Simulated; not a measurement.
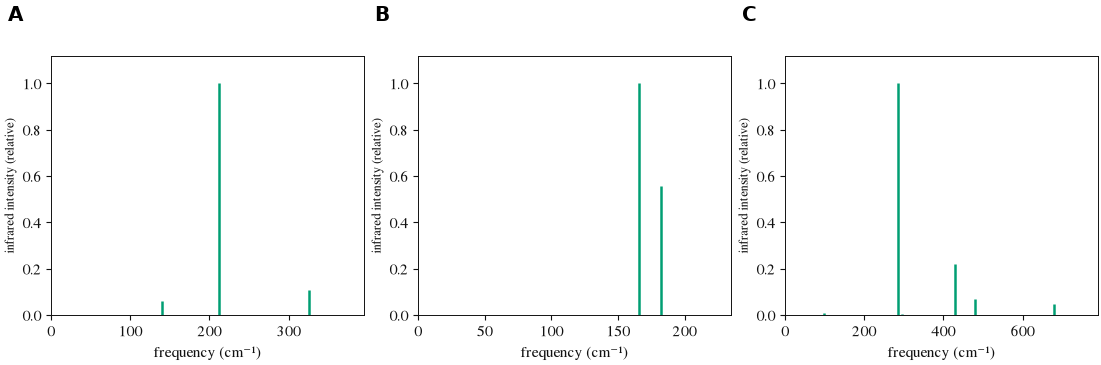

Each panel shows the infrared spectrum of the zone-centre phonons for one of these solids: CuCl, P6_3mc (No. 186), 18.5 Å³/atom; RbScS₂, R-3m (No. 166), 23.5 Å³/atom; ZrZnN₂, P3m1 (No. 156), 12.1 Å³/atom.

How it was computed, with an electronic-structure code: perturbation theory at the zone centre of a relaxed insulator, optical modes (intensities summed over a level), dielectric tensors and Born charges, a negative frequency is imaginary, spin-unpolarised plane waves. Level: PBEsol.

### Which panel belongs to which solid?

A is RbScS₂ (strongest line at 211.4, highest clear line at 325.5 cm⁻¹); B is CuCl (strongest line at 166.1, highest clear line at 182.6 cm⁻¹); C is ZrZnN₂ (strongest line at 284.7, highest clear line at 478.8 cm⁻¹).

For CuCl, limits of the calculation: response not fully shown to be converged on the k mesh.

For RbScS₂, limits of the calculation: response not fully shown to be converged on the k mesh.

For ZrZnN₂, limits of the calculation: response not fully shown to be converged on the k mesh.

Time and hardware: 3 timed runs behind this (PBEsol phonon) took 3.5 to 6 min of wall time each, on 2 threads of Arm Neoverse N1 (where recorded). Launch command: `dft run input.yaml --threads 2 --pin off --max-ram 2211MiB --backend cpu --events-out ev --progress --plain --runs-dir out`. Some hosts were shared, and the program was a development build.
